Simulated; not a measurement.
HgF: band-structure calculation (part 2 of 2)

The same run, continued: HgF (4 atoms in the cell); DFT, PBEsol, PAW with the program's default frozen-core files, scalar-relativistic, no spin polarisation; cutoff 420 eV, 10×10×10 k-mesh, Fermi–Dirac smearing of 0.02 eV. The structure derives from an entry of the Crystallography Open Database. It belongs to a series of runs on one base structure; here: PAW files in place of LAPW.

Geometry of the input (Å; fractional positions):
```
-1.8300  1.8300  5.4500
1.8300  -1.8300  5.4500
1.8300  1.8300  -5.4500
Hg 0.1110  0.1110  0.0000
Hg 0.8890  0.8890  0.0000
F  0.3230  0.3230  0.0000
F  0.6770  0.6770  0.0000
```

File dos.tsv, continued
```
-6.600000	0.000000e0	2.200000e1
-6.400000	5.249042e0	2.217188e1
-6.200000	6.339726e0	2.360841e1
-6.000000	7.928726e0	2.530766e1
-5.800000	1.110839e0	2.600589e1
-5.600000	7.704012e0	2.643193e1
-5.400000	1.282814e1	2.886429e1
-5.200000	1.280796e1	3.149879e1
-5.000000	7.402381e0	3.364452e1
-4.800000	7.995726e0	3.493375e1
-4.600000	1.182945e1	3.709203e1
-4.400000	1.026299e1	3.934665e1
-4.200000	4.596180e0	4.072457e1
-4.000000	4.503513e0	4.156191e1
-3.800000	4.589116e0	4.267396e1
-3.600000	2.807836e0	4.331729e1
-3.400000	2.022786e0	4.381577e1
-3.200000	4.006717e0	4.432060e1
-3.000000	5.027636e0	4.528764e1
-2.800000	5.054143e0	4.634929e1
-2.600000	7.611191e0	4.755838e1
-2.400000	7.110702e0	4.903442e1
-2.200000	4.906777e0	5.034427e1
-2.000000	4.979200e0	5.110162e1
-1.800000	2.232112e0	5.206037e1
-1.600000	7.152843e-1	5.223943e1
-1.400000	9.416479e-1	5.241449e1
-1.200000	1.196415e0	5.262320e1
-1.000000	1.698698e0	5.290377e1
-0.800000	4.540942e0	5.350895e1
-0.600000	1.161435e-4	5.400000e1
-0.400000	0.000000e0	5.400000e1
-0.200000	0.000000e0	5.400000e1
0.000000	0.000000e0	5.400000e1
0.200000	0.000000e0	5.400000e1
0.400000	0.000000e0	5.400000e1
0.600000	2.649135e-3	5.400000e1
0.800000	6.990452e-2	5.400530e1
1.000000	1.203056e-1	5.402522e1
1.200000	1.734291e-1	5.405485e1
1.400000	2.142784e-1	5.409353e1
1.600000	2.633566e-1	5.414112e1
1.800000	3.239780e-1	5.419954e1
2.000000	3.881812e-1	5.427077e1
2.200000	4.692845e-1	5.435558e1
2.400000	5.879249e-1	5.446042e1
2.600000	8.023203e-1	5.459288e1
2.800000	1.518552e0	5.483226e1
3.000000	1.519568e0	5.513934e1
3.200000	1.619636e0	5.544731e1
3.400000	1.647008e0	5.579909e1
3.600000	6.637502e-1	5.603002e1
3.800000	6.152656e-1	5.613206e1
4.000000	9.565468e-1	5.629300e1
4.200000	8.576958e-1	5.647639e1
4.400000	9.443295e-1	5.665244e1
4.600000	1.310578e0	5.687846e1
4.800000	8.807726e-1	5.711072e1
5.000000	9.888817e-1	5.728175e1
5.200000	7.569536e-1	5.746449e1
5.400000	8.361892e-1	5.762142e1
5.600000	8.042633e-1	5.778801e1
5.800000	8.123494e-1	5.795577e1
6.000000	7.701933e-1	5.810358e1
6.200000	9.203114e-1	5.827102e1
6.400000	1.187869e0	5.847543e1
6.600000	1.403308e0	5.874999e1
6.800000	2.266550e0	5.907315e1
7.000000	9.810604e-1	5.944783e1
7.200000	1.626416e0	5.965296e1
7.400000	1.534662e0	6.002365e1
7.600000	1.422543e0	6.030531e1
7.800000	1.640380e0	6.062255e1
8.000000	1.223909e0	6.090516e1
```

File rho_z.tsv
```
# z_ang	rho[e/angstrom^3]
# format = dft-planar-average/11
# lattice	-1.830000000	1.830000000	5.450000000
# lattice	1.830000000	-1.830000000	5.450000000
# lattice	1.830000000	1.830000000	-5.450000000
# sites	4
# site	80	0.000000000	0.000000000	1.209900000
# site	80	0.000000000	0.000000000	9.690100000
# site	9	0.000000000	0.000000000	3.520700000
# site	9	0.000000000	0.000000000	7.379300000
0.000000	1.912141e0
0.134073	1.889378e0
0.268145	1.822867e0
0.402218	1.717707e0
0.536290	1.581668e0
0.670363	1.424268e0
0.804435	1.255696e0
0.938508	1.085640e0
1.072581	9.221973e-1
1.206653	7.711419e-1
1.340726	6.358174e-1
1.474798	5.176599e-1
1.608871	4.169831e-1
1.742944	3.335318e-1
1.877016	2.665564e-1
2.011089	2.146000e-1
2.145161	1.754257e-1
2.279234	1.463490e-1
2.413306	1.248387e-1
2.547379	1.090094e-1
2.681452	9.773626e-2
2.815524	9.045030e-2
2.949597	8.687175e-2
3.083669	8.687175e-2
3.217742	9.045030e-2
3.351815	9.773626e-2
3.485887	1.090094e-1
3.619960	1.248387e-1
3.754032	1.463490e-1
3.888105	1.754257e-1
4.022177	2.146000e-1
4.156250	2.665564e-1
4.290323	3.335318e-1
4.424395	4.169831e-1
4.558468	5.176599e-1
4.692540	6.358174e-1
4.826613	7.711419e-1
4.960685	9.221973e-1
5.094758	1.085640e0
5.228831	1.255696e0
5.362903	1.424268e0
5.496976	1.581668e0
5.631048	1.717707e0
5.765121	1.822867e0
5.899194	1.889378e0
```

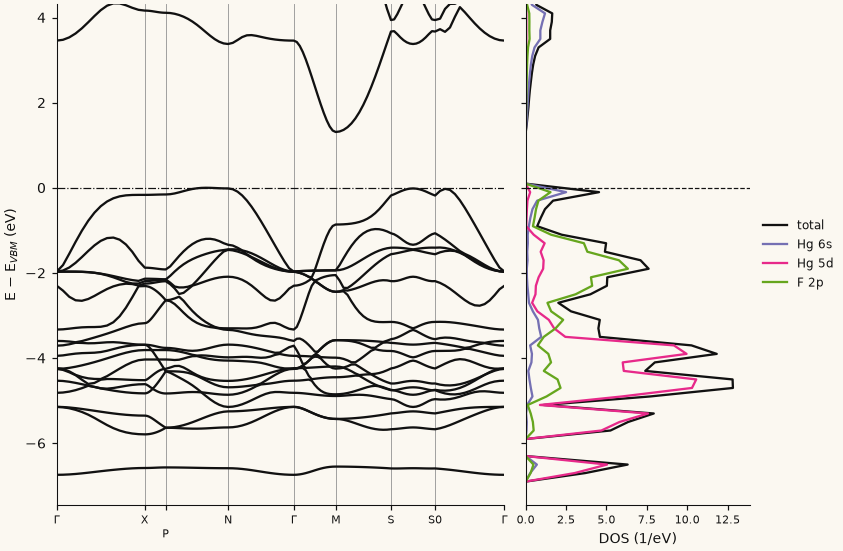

Band structure along Γ–X–P–N–Γ–M–S–S0–Γ and density of states (projected on Löwdin-orthogonalised atomic shells), with energies from the valence-band top. There is a gap of 1.31 eV on this path, indirect, from between P and N to M.

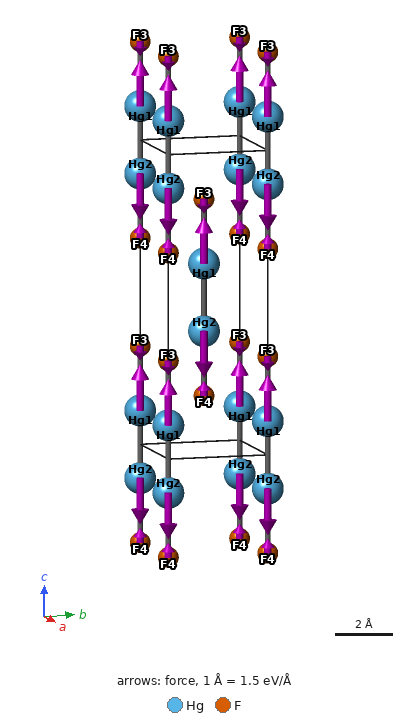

Forces on the atoms as pink arrows (ball-and-stick view of the cell 2 times as large as that of the calculation, set on its symmetry axes, seen slightly off an axis; atoms are numbered from 1 in the order of the input). The largest act on Hg1, Hg2 (2.50 eV/Å); F3, F4 (0.79 eV/Å). The geometry is not a stationary point of this energy.

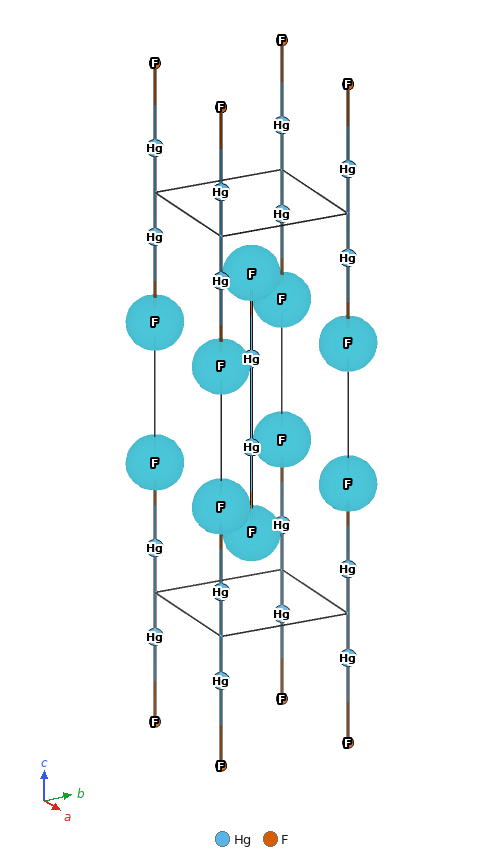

Isosurface of the ELF at 0.75 (cyan), seen at an oblique angle. Core shells and regions of very low density are left out. Sticks mark near contacts. The outline is the cell set on symmetry axes. Profiles from the grid: Hg–F (2.31 Å): the ELF is about 0.10 at the midpoint. Hg–Hg (2.42 Å): the ELF is about 0.30 at the midpoint. The plotted fields are those of the smooth pseudo-waves, so they aren't physical inside the PAW spheres.

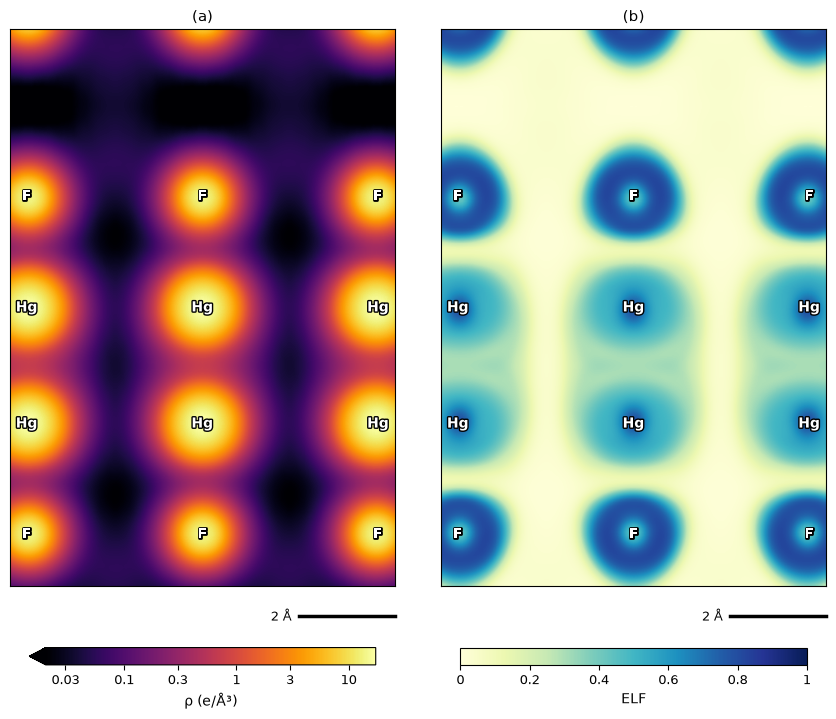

(a) valence electron density; (b) electron localisation function on the (010) plane of the conventional cell. Atoms in the plane: Hg and F. Hg–F (2.31 Å): ρ at the midpoint is about 0.42 e/Å³; the ELF is about 0.10 at the midpoint. Hg–Hg (2.42 Å): the density is about 0.72 e/Å³ at the midpoint; the ELF is about 0.30 at the midpoint. Away from the nuclei the density in this plane falls to 0.01 e/Å³ at its lowest. The strong features right at Hg lie inside the PAW spheres (semicore, d or f shells) and say nothing about bonding.

Results in brief

- outcome: converged
- space group (tolerance 0.01 Å): I4/mmm (139)
- electrons treated: 54
- free energy: −28935.7930 eV
- Fermi energy: 8.445 eV
- gap on the k-point mesh: 1.31 eV
- pressure: −0.52 GPa
- field gradient V_zz (10²¹ V/m²): Hg −28.02, Hg −28.02, F 5.36, F 5.36
- largest force (length of the vector): 2.503 eV/Å
- hardware: 1 thread of Arm Neoverse V2, 112 GiB of memory available, shared host
- wall time: 40 s
- peak memory: 0.55 GiB

Remarks

The program warns: the field gradients leave out spin–orbit coupling. Spin–orbit coupling is left out, which matters for Hg.
